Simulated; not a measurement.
Consider GaN.

The calculation's input:

```
crystal:
  lattice:
    - [-3.2185392711, 0.0, 0.0]
    - [0.0, 0.0, -5.243377885]
    - [1.0e-10, -5.5746735437, 0.0]
  atoms:
    - { symbol: Ga, position: [0.5, 0.0017161505, 0.1733681131] }
    - { symbol: Ga, position: [0.0, -0.0037442058, 0.6599679944] }
    - { symbol: Ga, position: [0.0, 0.4962557942, 0.3400320056] }
    - { symbol: Ga, position: [0.5, 0.5017161505, 0.8266318869] }
    - { symbol: "N", position: [0.5, 0.6322968922, 0.1678080694] }
    - { symbol: "N", position: [0.0, 0.6346666217, 0.6655428461] }
    - { symbol: "N", position: [0.0, 0.1346666217, 0.3344571539] }
    - { symbol: "N", position: [0.5, 0.1322968922, 0.8321919306] }
basis:
  ecutwfc: 520.0
kpoints:
  mp_grid: { grid: [8, 6, 6] }
hamiltonian:
  xc: pbe
  pseudopotentials: { kind: paw, paw: { folder: soft_1 } }
scf:
  occupations: { method: gaussian, width: 0.05 }
output:
  forces: true
  stress: true
  eigenvalues: true
  write_density: true
  write_potential: true
  elf: true
  volumetric_format: npy
```

Command:

```sh
dft run input.yaml --threads 4 --pin off --max-ram 8192MiB --backend cpu --events-out ev --progress --plain --runs-dir out
```

Below, planes, directions and counts refer to the conventional cell (a = 3.22 Å, b = 5.57 Å, c = 5.24 Å, α = 90.00°, β = 90.00°, γ = 90.00°).

Space group Pmc2₁; not relaxed (largest force 1.4 eV/Å); PAW files of the earlier set (soft_1).

All numbers below come from DFT PBE, scalar-relativistic, plane waves, PAW.

> Predict the valence pseudo-density and electron localisation function between the atoms.

Ga–N (1.94 Å): the density is about 0.77 e/Å³ at the midpoint; the ELF peaks at about 0.85 in the valence shell of N, 0.7 Å from its nucleus, and is about 0.50 at the midpoint.
Ga–N (2.02 Å): ρ at the midpoint is about 0.65 e/Å³; the ELF peaks at about 0.85 in the valence shell of N, 0.7 Å from its nucleus, and is about 0.45 at the midpoint.

> Does the calculation give a band gap?

It is gapped, with a Kohn–Sham gap of 1.6 eV at the computed k-points, an upper bound to the gap of this method.

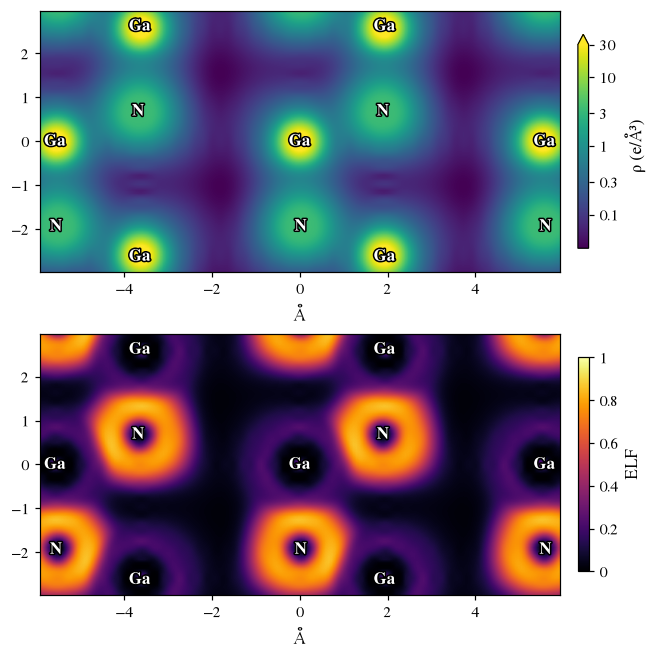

Computed valence pseudo-density and electron localisation function on the (100) plane of the conventional cell, in this order. 

Time and hardware: a run of the PBE single point behind this (8 atoms in its input) took 16 s (wall time) on 4 threads of Intel Xeon Platinum 8488C (Sapphire Rapids), with a peak memory of 0.69 GiB. The host was shared, and the program was a development build.
